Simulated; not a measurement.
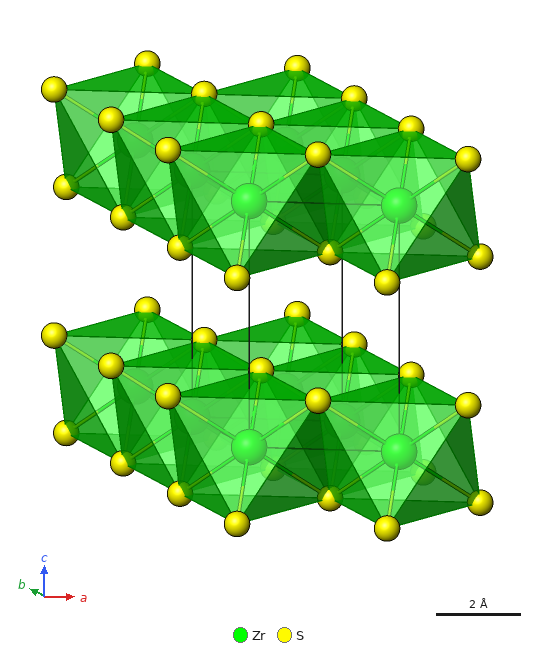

Reference structure: a symmetric starting cell of ZrS₂ (made from another compound by putting Zr in place of Hf). Style: polyhedral. Shown: the cell of the calculation, repeated 1 × 2 × 1 with one cell outlined, slightly off an axis.

These are results of DFT PBE, scalar-relativistic, plane waves, PAW, not measurements. Set-up: plane-wave cutoff 420 eV; k-point mesh 9 × 9 × 4; occupations gaussian; smearing width 0.02 eV; no spin polarisation.

The variant: All lengths are scaled by +4.5 % (volume +14.1 %), the atoms keeping their fractional coordinates. No relaxation follows. The starting cell wasn't computed here and needn't be at equilibrium, so the pressure needn't be due to the change alone.

Q: Predict the response.

A: Some distances before and after: S–Zr 2.541 → 2.656 Å. The space group stays P-3m1 (No. 164). The pressure is −6.6 GPa (not all of it need come from the change, since the unchanged cell can be under pressure at this level too). The principal stresses (compression positive) are −5.5 GPa along c and −7.2 GPa across it. The largest forces, 0.97 eV/Å, act on 2 S atoms of the calculation's cell.

Drawn alike, the variant:

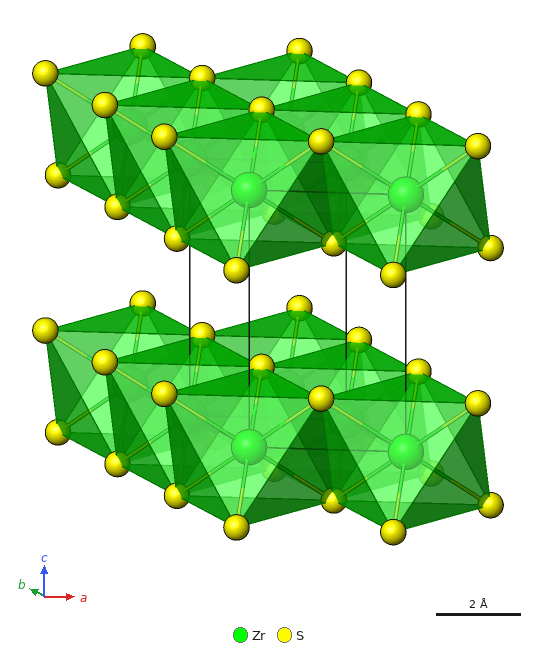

The PBE single point behind this (3 atoms in its input) needed 4.4 s of wall time on one thread (processor not recorded). The program was a development build.
